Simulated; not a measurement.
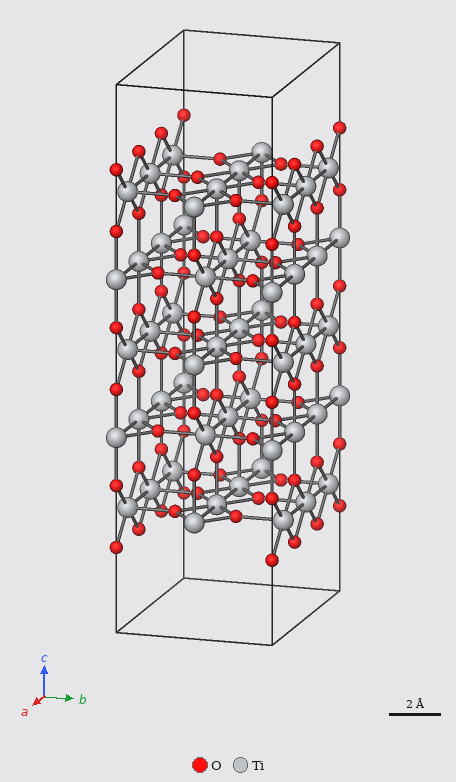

Fig. 1: The input geometry (ball-and-stick view of the 3 × 1 repeat of the cell, with the vacuum cut short, seen slightly off an axis). Near neighbours in the crystal (not all of them lie inside the picture): O has 2 Ti at 1.94 Å; Ti has 5 O at 1.94 to 1.98 Å and 2 Ti at 2.94 Å; Ti has 6 O at 1.94 to 1.98 Å and 2 Ti at 2.94 Å; O has 3 Ti at 1.94 to 1.98 Å.

Run report: TiO$_{2}$, single-point calculation (part 1 of 2)

- system: TiO$_{2}$ (slab, 30 atoms in the cell)
- method: DFT PBEsol, scalar-relativistic, plane waves, PAW, no spin polarisation

The structure derives from an entry of the Crystallography Open Database. Figures and captions count atoms from 1; the log counts them from 0 in places.

### Input
```yaml
crystal:
  lattice:
    - [2.9392264225, 0.0, 0.0]
    - [0.0, 6.492468956, 0.0]
    - [0.0, 0.0, 30.5246607111]
  atoms:
    - { symbol: O, position: [0.0, 0.0, 0.2457029767] }
    - { symbol: Ti, position: [0.0, 0.5, 0.2873041402] }
    - { symbol: Ti, position: [0.5, 0.0, 0.2873041402] }
    - { symbol: O, position: [0.5, 0.304410093, 0.2873041402] }
    - { symbol: O, position: [0.5, 0.695589907, 0.2873041402] }
    - { symbol: O, position: [0.0, 0.0, 0.3289053036] }
    - { symbol: O, position: [0.0, 0.5, 0.3520509066] }
    - { symbol: Ti, position: [0.0, 0.0, 0.3936520701] }
    - { symbol: Ti, position: [0.5, 0.5, 0.3936520701] }
    - { symbol: O, position: [0.5, 0.804410093, 0.3936520701] }
    - { symbol: O, position: [0.5, 0.195589907, 0.3936520701] }
    - { symbol: O, position: [0.0, 0.5, 0.4352532335] }
    - { symbol: O, position: [0.0, 0.0, 0.4583988365] }
    - { symbol: Ti, position: [0.0, 0.5, 0.5] }
    - { symbol: Ti, position: [0.5, 0.0, 0.5] }
    - { symbol: O, position: [0.5, 0.304410093, 0.5] }
    - { symbol: O, position: [0.5, 0.695589907, 0.5] }
    - { symbol: O, position: [0.0, 0.0, 0.5416011635] }
    - { symbol: O, position: [0.0, 0.5, 0.5647467665] }
    - { symbol: Ti, position: [0.0, 0.0, 0.6063479299] }
    - { symbol: Ti, position: [0.5, 0.5, 0.6063479299] }
    - { symbol: O, position: [0.5, 0.804410093, 0.6063479299] }
    - { symbol: O, position: [0.5, 0.195589907, 0.6063479299] }
    - { symbol: O, position: [0.0, 0.5, 0.6479490934] }
    - { symbol: O, position: [0.0, 0.0, 0.6710946964] }
    - { symbol: Ti, position: [0.0, 0.5, 0.7126958598] }
    - { symbol: Ti, position: [0.5, 0.0, 0.7126958598] }
    - { symbol: O, position: [0.5, 0.304410093, 0.7126958598] }
    - { symbol: O, position: [0.5, 0.695589907, 0.7126958598] }
    - { symbol: O, position: [0.0, 0.0, 0.7542970233] }
basis:
  ecutwfc: 420
kpoints:
  mp_grid: { grid: [9, 4, 1] }
hamiltonian:
  xc: pbesol
scf:
  occupations: { method: gaussian, width: 0.05 }
output:
  forces: true
  stress: true
  eigenvalues: true
efield:
  axis: 3
  dipole_correction: true
```

Hardware: 4 threads of Arm Neoverse V2, 24 GiB of memory available, shared host.

Run as:
```bash
dft run input.yaml --threads 4 --pin off --max-ram 10240MiB --backend cpu --events-out ev --progress --plain --runs-dir out
```

### Output
```
Engine: dft, aarch64-unknown-linux-gnu
Pseudopotentials: kind: paw
Pseudopotential: O, paw, valence charge 6, recommended cutoff 420 eV (normal), O.paw
Pseudopotential: Ti, paw, valence charge 12, recommended cutoff 420 eV (normal), Ti.paw
Functional definition: PBEsol
  exchange = pbesol_x
  correlation = pbesol_c
Crystal: 30 atoms, lattice volume = 582.497 Å³
Basis set: ecut = 420 eV, 11303 PW (Γ), exchange–correlation on 40×90×432 points (8 copies of the dense FFT grid, shifted against one another)
Bands: 150, of which v1, the nominal top of the filled ones, is band 120 counted from 1 (119 counted from 0)
Symmetry: 4 space group operations
k-points: 15 of 36
Non-local potential: O, projectors of the file, l = 0: 2, l = 1: 2, l = 2: 1
Non-local potential: Ti, projectors of the file, l = 0: 3, l = 1: 2, l = 2: 3, l = 3: 1
PAW form: soft (Blöchl's): semilocal exchange-correlation on the pseudo side does not see the compensation charge
PAW frozen core: O, regenerated for the run's functional, and the local potential with it (the file was generated under x = pbe(κ = 0.804, μ = 0.2195149727645171), c = pbe(β = 0.06672455060314922))
PAW frozen core: Ti, regenerated for the run's functional, and the local potential with it (the file was generated under x = pbe(κ = 0.804, μ = 0.2195149727645171), c = pbe(β = 0.06672455060314922))
PAW one-centre angular grid: O, 110 points (default); XC on 64 Gauss nodes
PAW one-centre angular grid: Ti, 590 points (default); XC on 64 Gauss nodes
Initial density: superposition of atomic densities (neutral atoms: chi_scale 0, normalization atom), corrected by the library's trained network
Initial wavefunctions: pseudopotential atomic-orbital guess
Functional: x = pbesol(κ = 0.804, μ = 0.12345679012345678), c = pbesol(β = 0.046)
SCF iter   1: F=—  HF=-35994.642723 eV  |F-HF|=—  |Δ(HF+E_count)|=         —  Δρ=1.42e-2  dr2=1.36e0  ethr=1.77e-3  p=0.000 e·Å  D=9.42e-14 V/Å  ΔV_dip=-0.00 eV  dr2_dipole=1.45e-7  V_vac-E_F(+/−)=6.21/6.21 eV  ⟨swp⟩=6.4  Hψ=9360  notcnv=0  defer=23
efield: sawtooth ramp at fractional position 0.9500 (placed from the atoms, in the widest stretch of the axis that holds none; the zero of the levels goes with the place), width 0.1000; the density the first Hamiltonian is built on has a dipole p = 0.000 e·Å; the dipole correction subtracts the counter field D = 9.42e-14 V/Å, which shifts the + side's vacuum level by -0.00 eV against the − side's; the planar-averaged density in the ramp window peaks in size at 2.1e-5 e/Å³
preconditioner: auto → Resta (q_TF=auto, 2.353 Å⁻¹)  ε∞=5.5  [insulator: Δε(μ)=1.109 eV  Ē_g=9.190 eV  σ=0.050 eV  W_gap=1.00  n_scr=112 (ndim 8)  ℏωp=19.5 eV  f_vac=0.452  D(μ)=0.00/eV (n_scr^D=0)  ε∞_Penn≈5.5  vacuum switching on, ρ_ref=6.1e-3 e/Å³]
SCF iter   2: F=—  HF=-35994.473561 eV  |F-HF|=—  |Δ(HF+E_count)|=   1.69e-1  Δρ=8.83e-3  dr2=4.49e-1  ethr=5.67e-4  p=-0.000 e·Å  D=-2.95e-5 V/Å  ΔV_dip=0.00 eV  dr2_dipole=8.81e-8  V_vac-E_F(+/−)=6.40/6.40 eV  ⟨swp⟩=2.0  Hψ=3889  notcnv=0  defer=339
SCF iter   3: F=—  HF=-35994.399880 eV  |F-HF|=—  |Δ(HF+E_count)|=   7.37e-2  Δρ=2.51e-3  dr2=3.43e-2  ethr=1.87e-4  p=-0.000 e·Å  D=-1.39e-5 V/Å  ΔV_dip=0.00 eV  dr2_dipole=1.98e-8  V_vac-E_F(+/−)=6.46/6.45 eV  ⟨swp⟩=2.3  Hψ=2928  notcnv=0  defer=341
SCF iter   4: F=—  HF=-35994.394749 eV  |F-HF|=—  |Δ(HF+E_count)|=   5.13e-3  Δρ=1.21e-3  dr2=1.05e-2  ethr=1.43e-5  p=0.000 e·Å  D=2.49e-7 V/Å  ΔV_dip=-0.00 eV  dr2_dipole=7.05e-12  V_vac-E_F(+/−)=6.49/6.49 eV  ⟨swp⟩=2.9  Hψ=3456  notcnv=0  defer=341
SCF iter   5: F=—  HF=-35994.394057 eV  |F-HF|=—  |Δ(HF+E_count)|=   6.92e-4  Δρ=6.05e-4  dr2=1.85e-3  ethr=4.39e-6  p=0.000 e·Å  D=2.75e-6 V/Å  ΔV_dip=-0.00 eV  dr2_dipole=1.10e-9  V_vac-E_F(+/−)=6.50/6.50 eV  ⟨swp⟩=2.1  Hψ=3004  notcnv=0  defer=341
SCF iter   6: F=—  HF=-35994.394061 eV  |F-HF|=—  |Δ(HF+E_count)|=   4.81e-6  Δρ=2.38e-4  dr2=2.75e-4  ethr=7.70e-7  p=0.000 e·Å  D=2.40e-7 V/Å  ΔV_dip=-0.00 eV  dr2_dipole=9.64e-13  V_vac-E_F(+/−)=6.50/6.50 eV  ⟨swp⟩=2.5  Hψ=2883  notcnv=0  defer=341
SCF iter   7: F=—  HF=-35994.394091 eV  |F-HF|=—  |Δ(HF+E_count)|=   2.94e-5  Δρ=1.10e-4  dr2=9.41e-5  ethr=1.14e-7  p=-0.000 e·Å  D=-4.63e-7 V/Å  ΔV_dip=0.00 eV  dr2_dipole=3.50e-11  V_vac-E_F(+/−)=6.49/6.49 eV  ⟨swp⟩=2.4  Hψ=3599  notcnv=0  defer=341
SCF iter   8: F=—  HF=-35994.393322 eV  |F-HF|=—  |Δ(HF+E_count)|=   7.69e-4  Δρ=3.98e-5  dr2=1.09e-5  ethr=3.92e-8  p=-0.000 e·Å  D=-2.69e-7 V/Å  ΔV_dip=0.00 eV  dr2_dipole=8.80e-12  V_vac-E_F(+/−)=6.49/6.49 eV  ⟨swp⟩=2.1  Hψ=3211  notcnv=0  defer=341
SCF iter   9: F=—  HF=-35994.393329 eV  |F-HF|=—  |Δ(HF+E_count)|=   6.70e-6  Δρ=3.38e-5  dr2=8.43e-6  ethr=4.55e-9  p=0.000 e·Å  D=8.04e-8 V/Å  ΔV_dip=-0.00 eV  dr2_dipole=5.41e-13  V_vac-E_F(+/−)=6.49/6.49 eV  ⟨swp⟩=2.1  Hψ=3485  notcnv=0  defer=341
SCF iter  10: F=—  HF=-35994.393329 eV  |F-HF|=—  |Δ(HF+E_count)|=   7.52e-8  Δρ=1.17e-5  dr2=1.14e-6  ethr=3.51e-9  p=0.000 e·Å  D=1.03e-7 V/Å  ΔV_dip=-0.00 eV  dr2_dipole=5.98e-14  V_vac-E_F(+/−)=6.49/6.49 eV  ⟨swp⟩=2.0  Hψ=2869  notcnv=0  defer=341
SCF iter  11: F=—  HF=-35994.393329 eV  |F-HF|=—  |Δ(HF+E_count)|=   3.07e-7  Δρ=5.37e-6  dr2=2.87e-7  ethr=4.76e-10  p=0.000 e·Å  D=1.02e-7 V/Å  ΔV_dip=-0.00 eV  dr2_dipole=1.71e-13  V_vac-E_F(+/−)=6.49/6.49 eV  ⟨swp⟩=2.9  Hψ=3045  notcnv=0  defer=341
SCF iter  12: F=—  HF=-35994.393329 eV  |F-HF|=—  |Δ(HF+E_count)|=   2.01e-7  Δρ=4.43e-6  dr2=1.30e-7  ethr=4.17e-11  p=0.000 e·Å  D=1.94e-7 V/Å  ΔV_dip=-0.00 eV  dr2_dipole=7.12e-12  V_vac-E_F(+/−)=6.48/6.48 eV  ⟨swp⟩=12.7  Hψ=10867  notcnv=0
SCF iter  13: F=-35994.393329 eV  HF=-35994.393329 eV  |F-HF|=3.25e-9  |Δ(HF+E_count)|=  8.73e-11  Δρ=1.33e-6  dr2=1.11e-8  ethr=4.17e-11  p=-0.000 e·Å  D=-1.59e-8 V/Å  ΔV_dip=0.00 eV  dr2_dipole=3.86e-13  V_vac-E_F(+/−)=6.48/6.48 eV  ⟨swp⟩=4.0  Hψ=6829  notcnv=0
SCF 1 converged in 13 iterations: F = -35994.393329 eV  dr2 = 1.11e-8
  greatest PAW one-centre occupation: 0.999 electrons in one spin orbital (limit 2), on the Ti atom at site 20 (counted from 0), in its partial waves of l = 0
```

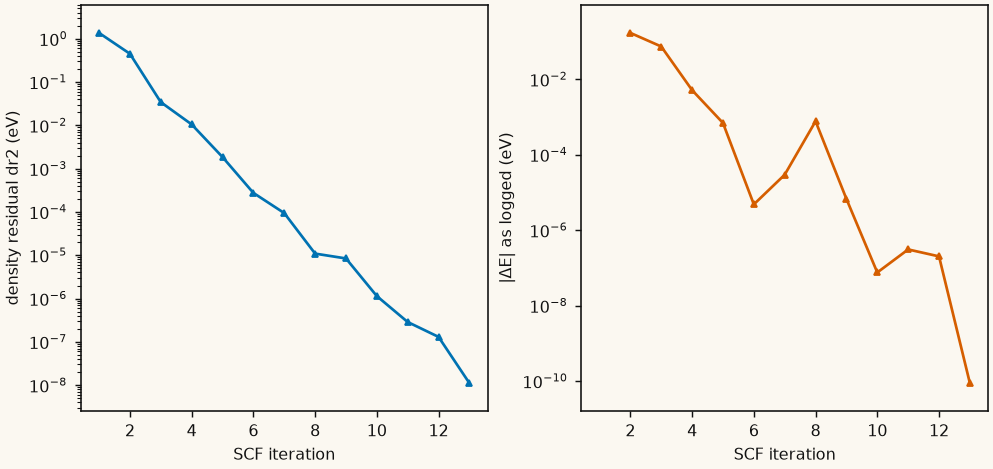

Fig. 2: Convergence of the self-consistent field: density residual dr2 and size of the energy change against the SCF iteration. The residual falls at every step.

```
SCF converged after 13 iterations
Free energy (F): -35994.393329 eV
Harris-Foulkes:  -35994.393329 eV  (|F-HF|=3.25e-9)
Internal energy: -35994.393329 eV  (E = F + TS)
E sigma→0 (E₀):  -35994.393329 eV
Fermi energy:    2.314785 eV
Dipole field:    D = 0.000000 V/Å  (p = 0.000002 e·Å, saw-weighted, corrected)
Work function:   Φ+ = 6.4842 eV   Φ− = 6.4842 eV
Levels:          The Fermi level and band energies are counted from a zero that moves with the ramp; work functions are not
--- Per-component energies (eV) ---
  E_band       = -3754.415496
  E_kinetic    = 6211.751990
  E_local      = -325780.316060  (includes V_loc(G=0)·N_el)
  E_nonlocal   = 1003.912600
  E_hartree    = 160139.344116
  E_xc         = -2431.273948
  E_vxc        = -3094.449341  (∫ρ·V_xc dr)
  E_paw        = -13243.399214  (= ΣΔE_a)
  E_vpaw       = -2374.025117  (= ΣTr[D̂ρ^β])
  E_aug_tail   = 0.050283  (compensation charges beyond the density's cutoff)
  E_efield     = 0.000000  (sawtooth field / dipole correction)
  E_vefield    = 0.000000  (∫n·V_field dr)
  E_ewald      = 138103.437303
  E_core_change = 2.099601  (= ΣΔE_core)
  E_smearing   = -0.000000  (= −TS)
  E_closure    = 0.000000  (closes the sum)
  Σ components = -35994.393329   (vs F -35994.393329, Δ=0.00e0)
--- Forces (eV/Å), atoms counted from 1 ---
  atom   1  O      0.00000000     0.00000000     2.11620062
  atom   2  Ti     0.00000000     0.00000000     2.91203702
  atom   3  Ti     0.00000000     0.00000000    -3.56296775
  atom   4  O      0.00000000     1.82693797    -0.78180966
  atom   5  O      0.00000000    -1.82693797    -0.78180966
  atom   6  O      0.00000000     0.00000000     1.71408210
  atom   7  O      0.00000000     0.00000000    -1.40866690
  atom   8  Ti     0.00000000     0.00000000    -0.83717878
  atom   9  Ti     0.00000000     0.00000000     0.61191429
  atom  10  O      0.00000000    -0.36853392     0.05901530
  atom  11  O      0.00000000     0.36853392     0.05901530
  atom  12  O      0.00000000     0.00000000    -0.32127623
  atom  13  O      0.00000000     0.00000000     0.15584628
  atom  14  Ti     0.00000000     0.00000000    -0.00000035
  atom  15  Ti     0.00000000     0.00000000    -0.00000018
  atom  16  O      0.00000000     0.12824369     0.00000004
  atom  17  O      0.00000000    -0.12824369     0.00000004
  atom  18  O      0.00000000     0.00000000    -0.15584564
  atom  19  O      0.00000000     0.00000000     0.32127673
  atom  20  Ti     0.00000000     0.00000000     0.83717823
  atom  21  Ti     0.00000000     0.00000000    -0.61191453
  atom  22  O      0.00000000    -0.36853378    -0.05901522
  atom  23  O      0.00000000     0.36853378    -0.05901522
  atom  24  O      0.00000000     0.00000000     1.40866661
  atom  25  O      0.00000000     0.00000000    -1.71408254
  atom  26  Ti     0.00000000     0.00000000    -2.91203646
  atom  27  Ti     0.00000000     0.00000000     3.56296762
  atom  28  O      0.00000000     1.82693766     0.78180939
  atom  29  O      0.00000000    -1.82693766     0.78180939
  atom  30  O      0.00000000     0.00000000    -2.11620179
  max |Σ_I F_I| component: 1.95e-6 eV/Å
--- Stress (GPa, compression-positive) ---
       -2.044727       0.000000       0.000000
        0.000000       0.624121       0.000000
        0.000000       0.000000      -2.120980
  P = ⅓ Tr σ = -1.1805 GPa (-11.805 kbar)
--- Band table (eV; the first three rows and the last of 15) ---
```

Run time: the PBEsol single point behind this (30 atoms in its input) took 60 s of wall time on 4 threads of Arm Neoverse V2. The machine was shared, so the time is rough. The program was a development build.
